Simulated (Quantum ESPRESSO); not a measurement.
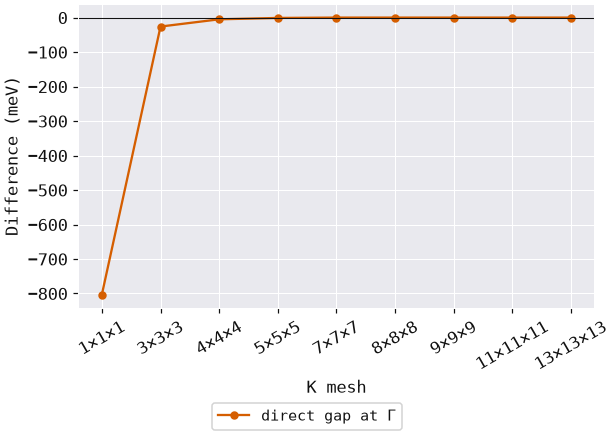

Gaps of LiCl, space group P1, 2 atoms in the cell, atoms moved at random, drawn with an rms of 0.02 Å (a = 3.63 Å, b = 3.63 Å, c = 3.63 Å, α = 60.00°, β = 60.00°, γ = 60.00°) as the k mesh is raised, all else fixed. The plot shows differences from the last run. Method: LDA, PseudoDojo 0.4.1 SR LDA standard, no spin polarisation, no spin-orbit coupling, 1007 eV cutoff, Fermi-Dirac smearing of 0.14 eV (Quantum ESPRESSO 7.5).

**How well are these gaps converged with the k mesh?**

The direct gap at Γ starts −803 meV from the last run and stays within 10 meV of it from 4×4×4 on.

| k mesh | direct gap at Γ (eV) |
| --- | --- |
| 1×1×1 | 5.185 |
| 3×3×3 | 5.962 |
| 4×4×4 | 5.983 |
| 5×5×5 | 5.987 |
| 7×7×7 | 5.988 |
| 8×8×8 | 5.988 |
| 9×9×9 | 5.988 |
| 11×11×11 | 5.988 |
| 13×13×13 | 5.988 |

LDA, GGA and most meta-GGA functionals understate gaps.

Time and hardware: 9 timed runs behind this (LDA single point; inputs of 2 atoms) took 0.81 s to 6.3 min of wall time each (median 58 s), on one thread of Arm Neoverse V1. Launch command: `OMP_NUM_THREADS=1 pw.x -in pw.in > pw.out`. The hosts were shared with other jobs.
